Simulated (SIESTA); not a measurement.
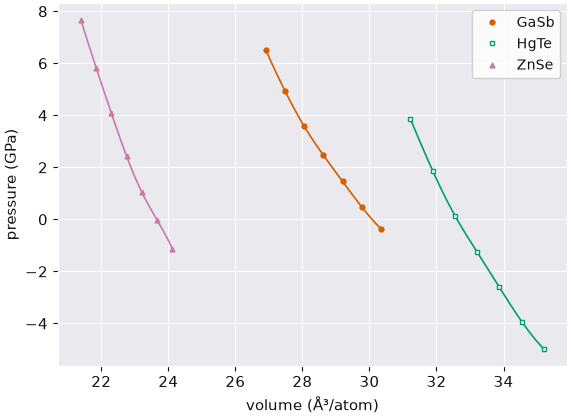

The plot gives the computed pressure against volume, with one curve for each compound, for GaSb, HgTe and ZnSe (all in space group F-43m (No. 216)).

Computed with SIESTA 5.4.2: DFT in numerical atomic orbitals with pseudopotentials, no spin polarisation; energies at scaled volumes of the given cell, shape and fractions fixed, counted from the fit's minimum, third-order Birch-Murnaghan fit. Level: PBE.

```
       setting        value
   occupations  Fermi–Dirac
smearing width      0.05 eV
```

Settings that differ: GaSb: k mesh 8×8×8, potentials PseudoDojo-0.4-standard,-converted-to PSML,-two-zetas-on-semicore-shells; HgTe: k mesh 7×7×7, potentials PseudoDojo-0.4-standard, converted-to-PSML; ZnSe: k mesh 8×8×8, potentials PseudoDojo-0.4-standard,-converted-to PSML,-two-zetas-on-semicore-shells.

Order the curves by fitted equilibrium volume, smallest first.

ZnSe 23.634, GaSb 30.139, HgTe 32.645 Å³/atom.

Order the curves by fitted bulk modulus, smallest first.

GaSb 39.6, ZnSe 57.6, HgTe 77.0 GPa.

For GaSb: read off the course of the pressure.

It falls from 6.51 GPa at volume 26.91 Å³/atom to −0.36 GPa at 30.34 Å³/atom, and changes sign near 30.10 Å³/atom.

Limits of the calculation: basis lacks empty p and d shells (HgTe); basis without polarisation orbitals (HgTe); mulliken charges mean little with such far-reaching orbitals; short basis over semicore shells (HgTe, ZnSe); spin-orbit coupling left out, heavy elements (HgTe); valence orbitals made in semicore potential (HgTe, ZnSe).
